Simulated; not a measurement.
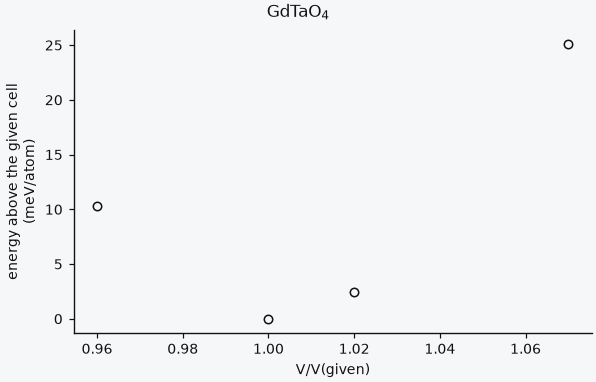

The picture above shows the energy above the given cell against V/V(given) for GdTaO₄, space group P2/c (No. 13).

Cell as given: a = 5.168 Å, b = 5.516 Å, c = 5.356 Å, α = 90.00°, β = 83.32°, γ = 90.00°; 12 atoms.

Calculation: plane-wave density functional theory, PAW datasets, Gaussian smearing 0.05 eV: equation of state, the given cell scaled in volume with shape and atoms relaxed at each volume; third-order Birch-Murnaghan fit. Level: r2SCAN, collinear spin. The state reached is ferromagnetic.

PAW set soft_2; wave cutoff 500 eV; k mesh 4×4×4.

V(given) is 12.64 Å³/atom.

The points at V/V(given) 0.98 and 1.04 are left out of the plot. What values does the calculation give there?

```json
{"V/V(given)": "0.98", "energy above the given cell (meV/atom)": "2.39"}
{"V/V(given)": "1.04", "energy above the given cell (meV/atom)": "9.08"}
```

Keep in mind: not tested for a lower state.

Run times: 6 of the runs behind this (inputs of 12 atoms) took 89 s to 3.7 min of wall time each (median 2.9 min), on 4 threads of Intel Xeon Platinum 8259CL (Skylake/Cascade Lake). The hosts were shared with other jobs. The program was a development build.
